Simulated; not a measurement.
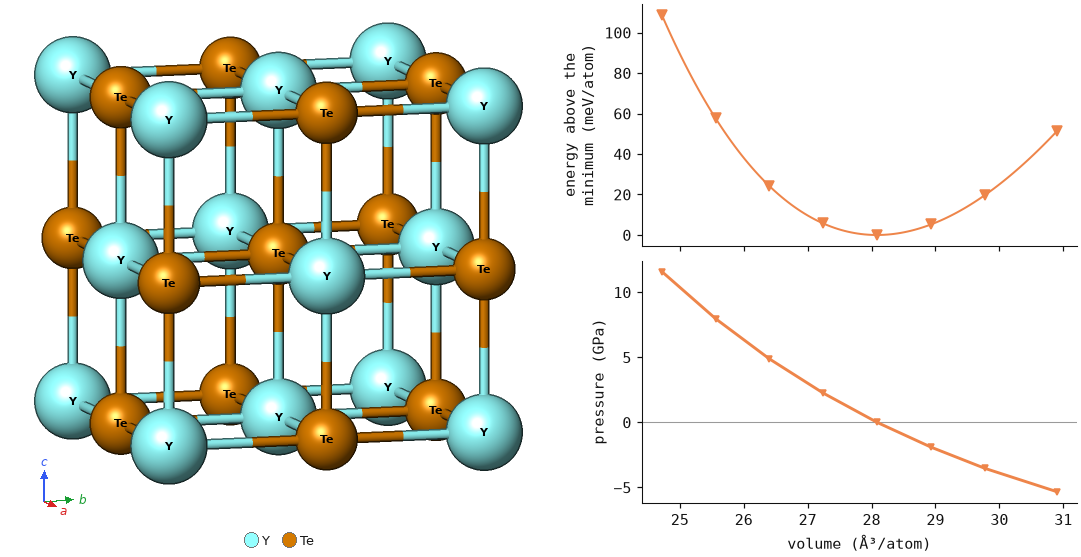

The plot gives the computed energy above the minimum and pressure against volume for YTe, space group Fm-3m (No. 225). The conventional cell is drawn beside the plot.

Cell as given: a = 4.299 Å, b = 4.299 Å, c = 4.299 Å, α = 60.00°, β = 60.00°, γ = 60.00°; 2 atoms.

How it was computed, with an electronic-structure code: third-order Birch-Murnaghan fit to density functional energies at scaled volumes of the given relaxed cell, shape and atoms relaxed at each volume (as far as symmetry leaves them free); energies count from the fitted minimum; plane waves with PAW datasets, Γ-centred k mesh. Level: PBEsol, no spin polarisation.

wave cutoff 420 eV; k mesh 12×12×12; occupations Gaussian; smearing width 0.1 eV.

Q: Give the fitted equation-of-state parameters.

A: A third-order Birch–Murnaghan fit gives V0 = 28.08 Å³/atom, B0 = 68.9 GPa and B′ = 4.3.

Q: How does the pressure vary with volume?

A: It falls from 11.59 GPa at volume 24.718 Å³/atom to −5.33 GPa at 30.898 Å³/atom, and changes sign near 28.1 Å³/atom.

The computed values:

```
volume (Å³/atom)  energy above the minimum (meV/atom)  pressure (GPa)
          24.718                                108.7           11.59
          25.561                                 57.6            7.96
          26.403                                 24.1            4.87
          27.246                                  5.7            2.24
          28.089                                  0.0           -0.01
          28.931                                  5.2           -1.91
          29.774                                 19.7           -3.54
          30.898                                 51.2           -5.33
```

Wall times with 2 atoms in the input, where recorded: PBEsol single point (7 runs), 3 to 4 s each; PBEsol cell relaxation, 15 s. They ran on one thread of Arm Neoverse V2. Launch command: `dft run input.yaml --threads 1 --pin off --max-ram 2560MiB --backend cpu --events-out ev --progress --plain --runs-dir out`. The times give a sense of scale, and aren't a controlled comparison. The hosts were shared with other jobs. The program was a development build.
